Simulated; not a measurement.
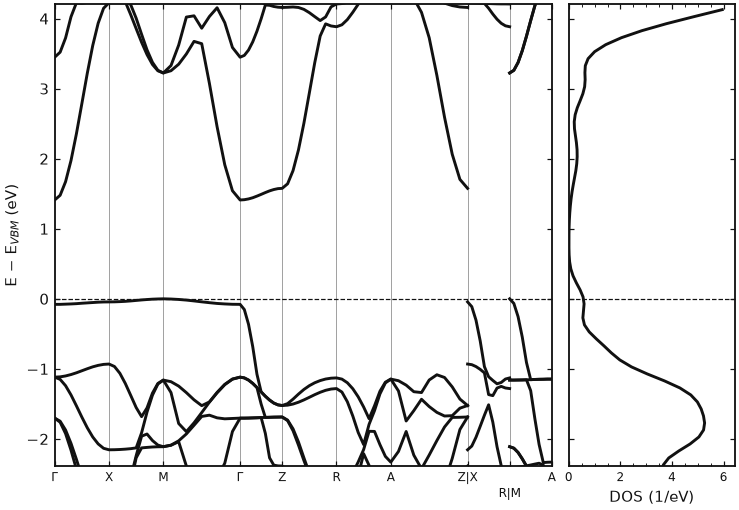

Band structure and density of states. Energies are counted from the top of the valence band. The DOS curve is built from the levels of the k mesh with Gaussians 0.55 eV wide, which also blur the band edges; ripples of that width can come from the mesh.

Q: Which of these calculations gave it?
A. hcp Pb, space group P6_3/mmc (No. 194), 2 atoms in the cell (a = 3.480 Å, c = 5.590 Å (hexagonal axes)); PBEsol
B. YSi, space group Cmcm, 4 atoms in the primitive cell (a = 5.70 Å, b = 5.70 Å, c = 3.83 Å, α = 90.00°, β = 90.00°, γ = 135.84°); LDA
C. LiLaO2, space group P4/mmm, 4 atoms in the cell, relaxed with r2SCAN (a = 3.557 Å, c = 4.592 Å (tetragonal axes)); PBE

A: C. The bands leave a gap. The gap along this path is 1.41 eV and indirect, from the valence-band top at M to the conduction-band bottom at Γ; the smallest direct gap is 1.49 eV, at Γ. At X the top valence band lies only 0.04 eV lower. The top valence level at M is a single band, not degenerate (spin aside). The direct gaps are 3.22 eV at M, 1.49 eV at Γ and 3.10 eV at Z. A primitive tetragonal lattice: the path Γ–X–M–Γ–Z–R–A–Z|X–R|M–A runs through the special points of its Brillouin zone.

PBE, built-in PAW set, no spin polarisation, no spin-orbit coupling, 8×8×6 k mesh, 420 eV cutoff.

Semilocal functionals put the empty 4f levels of La too low. LDA, GGA and most meta-GGA functionals understate gaps. The cell was built by a generator and needn't be a form met in nature.

Time and hardware: 3 timed runs behind this (inputs of 2 to 4 atoms) took 2.6 to 23 s of wall time each, on 2 threads of AMD EPYC (Zen 3) or AMD EPYC 7R43 (Zen 3), where recorded. For example: PBEsol band structure (2 atoms), 2.6 s; PBE band structure (4 atoms), 3.4 s. The times give a sense of scale, and aren't a controlled comparison. Some hosts were shared, so the times are rough. The program was a development build.
